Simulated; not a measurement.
## A series of single points on Al₃Cu₂

System: Al₃Cu₂ (P-1, 5 atoms in the cell).
Method: DFT PBE, scalar-relativistic, plane waves, PAW, PAW set soft_1, no spin polarisation.

The 7 runs differ only in the geometry, by a strain of the cell at fixed fractional positions. Against run 4, the strain is εxx = −0.5 η, εyy = −0.5 η and εzz = η. The structure derives from a Materials Project entry.

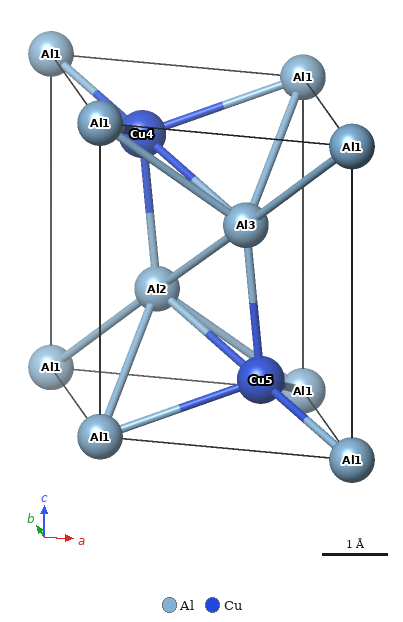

Figure 1. The structure of run 4 (ball-and-stick view of the cell of the calculation, seen slightly off an axis; atoms are numbered from 1 in the order of the input). An atom can appear more than once, as a periodic image.

## Input of run 4
```yaml
crystal:
  lattice:
    - [4.1426965998, 0.0, 0.0]
    - [-2.0713482999, 3.5876804956, 0.0]
    - [0.0, 0.0, 5.0400209509]
  atoms:
    - { symbol: Al, position: [0.0, 0.0, 0.0] }
    - { symbol: Al, position: [0.3562296427, 0.6666666667, 0.3512231722] }
    - { symbol: Al, position: [0.6437703573, 0.3333333333, 0.6487768278] }
    - { symbol: Cu, position: [0.2974388389, 0.6666666667, 0.8402404613] }
    - { symbol: Cu, position: [0.7025611611, 0.3333333333, 0.1597595387] }
basis:
  ecutwfc: 520.0
kpoints:
  mp_grid: { grid: [12, 12, 8] }
hamiltonian:
  xc: pbe
  pseudopotentials: { kind: paw, paw: { folder: soft_1 } }
scf:
  occupations: { method: gaussian, width: 0.15 }
output:
  forces: true
  stress: true
  eigenvalues: true
```

Command:
```bash
dft run input.yaml --threads 4 --pin off --max-ram 8192MiB --backend cpu --events-out ev --progress --plain --runs-dir out
```

Run 3 differs from it as follows:
```diff
-    - [4.1426965998, 0.0, 0.0]
-    - [-2.0713482999, 3.5876804956, 0.0]
-    - [0.0, 0.0, 5.0400209509]
+    - [4.1909590152, 0.0, 0.0]
+    - [-2.0954795076, 3.6294769734, 0.0]
+    - [0.0, 0.0, 4.9225884627]
```

## Results, with one run withheld

```tsv
run	strain parameter η (%)	free energy per atom, from the lowest run given (meV)	pressure (GPa)
1	−7.0000	56.21	3.39
2	−4.6700	21.57	1.99
3	−2.3300	?	?
4	0.0000	0.00	0.87
5	2.3300	8.77	1.13
6	4.6700	27.33	1.81
7	7.0000	53.84	2.81
```

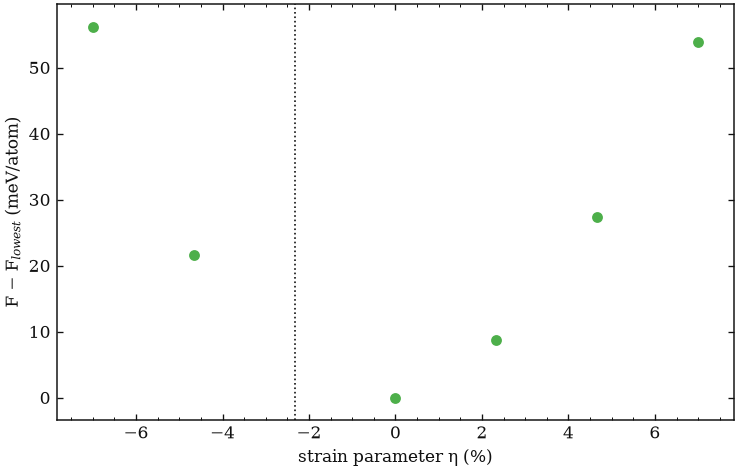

Figure 2. Free energy per atom of the runs given; the dotted line marks run 3.

What should run 3 give?

A cubic polynomial in the coordinate, fitted to the 6 runs given, misses them by at most 0.09 meV per atom. With x = η − 0.3883, it reads F = 0.68111 + 2.1195 x + 1.0881 x² − 0.029219 x³ (meV per atom). At run 3 it gives 3.55 meV per atom, and the run itself gives 3.33. The fit has its minimum at η = −0.5502 %.

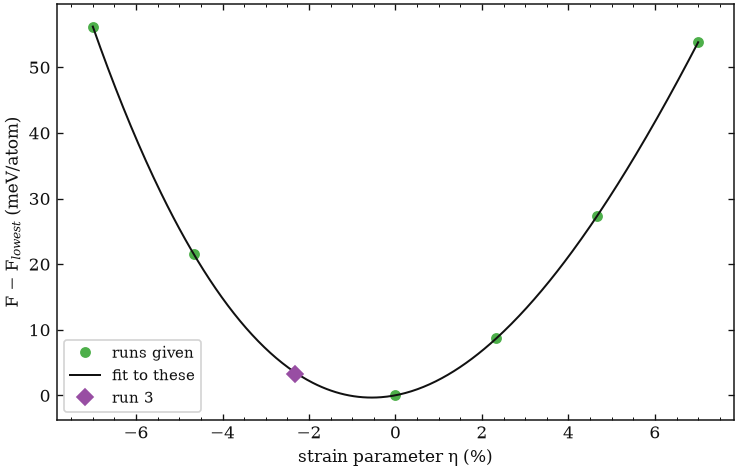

Figure 3. The fit and the withheld run.

## Output, shortened to warnings, some set-up lines, iterations and results (run 3)
```
Basis set: ecut = 520 eV, 2005 PW (Γ), exchange–correlation on 64×64×80 points (8 copies of the dense FFT grid, shifted against one another)
Symmetry: 2 space group operations
k-points: 580 of 1152
Initial density: superposition of atomic densities (chi_scale 0.1, normalization cell, long waves kept (reshape's long-wave potential 0.00 eV rms))
[...]
SCF iter   1: F=—  HF=-14869.467701 eV  |F-HF|=—  |Δ(HF+E_count)|=         —  Δρ=3.22e-1  dr2=5.44e1  ethr=3.10e-3  ⟨swp⟩=6.3  Hψ=72903  notcnv=0
SCF iter   2: F=—  HF=-14864.657030 eV  |F-HF|=—  |Δ(HF+E_count)|=    4.81e0  Δρ=9.67e-2  dr2=6.20e0  ethr=3.10e-3  ⟨swp⟩=2.5  Hψ=38190  notcnv=0  defer=456
SCF iter   3: F=—  HF=-14863.830470 eV  |F-HF|=—  |Δ(HF+E_count)|=   8.27e-1  Δρ=5.03e-2  dr2=1.83e0  ethr=3.10e-3  ⟨swp⟩=2.0  Hψ=23993  notcnv=0  defer=500
SCF iter   4: F=—  HF=-14863.606715 eV  |F-HF|=—  |Δ(HF+E_count)|=   2.24e-1  Δρ=1.14e-2  dr2=1.51e-1  ethr=3.10e-3  ⟨swp⟩=2.6  Hψ=24906  notcnv=0  defer=500
SCF iter   5: F=—  HF=-14863.601022 eV  |F-HF|=—  |Δ(HF+E_count)|=   5.69e-3  Δρ=2.51e-3  dr2=3.13e-3  ethr=3.21e-4  ⟨swp⟩=2.0  Hψ=30826  notcnv=0  defer=497
SCF iter   6: F=—  HF=-14863.601641 eV  |F-HF|=—  |Δ(HF+E_count)|=   6.20e-4  Δρ=5.14e-4  dr2=2.47e-4  ethr=6.67e-6  ⟨swp⟩=2.0  Hψ=28811  notcnv=0  defer=497
SCF iter   7: F=—  HF=-14863.601577 eV  |F-HF|=—  |Δ(HF+E_count)|=   6.41e-5  Δρ=1.25e-4  dr2=2.92e-5  ethr=5.26e-7  ⟨swp⟩=2.5  Hψ=28267  notcnv=0  defer=497
SCF iter   8: F=—  HF=-14863.601581 eV  |F-HF|=—  |Δ(HF+E_count)|=   3.80e-6  Δρ=7.06e-5  dr2=4.30e-6  ethr=6.20e-8  ⟨swp⟩=2.8  Hψ=25204  notcnv=0  defer=497
SCF iter   9: F=-14863.601581 eV  HF=-14863.601581 eV  |F-HF|=2.31e-10  |Δ(HF+E_count)|=   1.76e-7  Δρ=8.53e-6  dr2=9.93e-8  ethr=2.13e-10  ⟨swp⟩=8.0  Hψ=87186  notcnv=0
SCF 1 converged in 9 iterations: F = -14863.601581 eV  dr2 = 9.93e-8
SCF converged after 9 iterations
Free energy (F): -14863.601581 eV
Harris-Foulkes:  -14863.601581 eV  (|F-HF|=2.31e-10)
Internal energy: -14863.585767 eV  (E = F + TS)
E sigma→0 (E₀):  -14863.593674 eV
Entropy (-TS):   -0.015814 eV (-3.163 meV/atom)
Fermi energy:    10.699122 eV
--- Per-component energies (eV) ---
  E_band       = -953.230235
  E_kinetic    = 593.980891
  E_local      = -12616.233768  (includes V_loc(G=0)·N_el)
  E_nonlocal   = 1797.421572
  E_hartree    = 5509.802109
  E_xc         = -253.237625
  E_vxc        = -268.646373  (∫ρ·V_xc dr)
  E_paw        = -5030.421905  (= ΣΔE_a)
  E_vpaw       = -1479.354945  (= ΣTr[D̂ρ^β])
  E_aug_tail   = 0.000735  (compensation charges beyond the density's cutoff)
  E_ewald      = -4864.897776
  E_smearing   = -0.015814  (= −TS)
  E_closure    = 0.000000  (closes the sum)
  Σ components = -14863.601581   (vs F -14863.601581, Δ=0.00e0)
--- Forces (eV/Å), atoms counted from 1 ---
  atom   1  Al     0.00000000     0.00000000     0.00000000
  atom   2  Al    -0.09538725     0.08170236    -0.08639576
  atom   3  Al     0.09538725    -0.08170236     0.08639576
  atom   4  Cu     0.41613158    -0.01560636     0.01140972
  atom   5  Cu    -0.41613158     0.01560636    -0.01140972
  max |Σ_I F_I| component: 0.00e0 eV/Å
--- Stress (GPa, compression-positive) ---
        0.627835      -1.949268       0.621294
       -1.949268      -1.395538      -0.109590
        0.621296      -0.109588       4.263321
  P = ⅓ Tr σ = 1.1652 GPa (11.652 kbar)
```

Cost: 7 timed runs behind this (PBE single point; inputs of 5 atoms) took 53 to 65 s of wall time each (median 61 s), on 4 threads of Arm Neoverse N1. The hosts were shared with other jobs. The program was a development build.
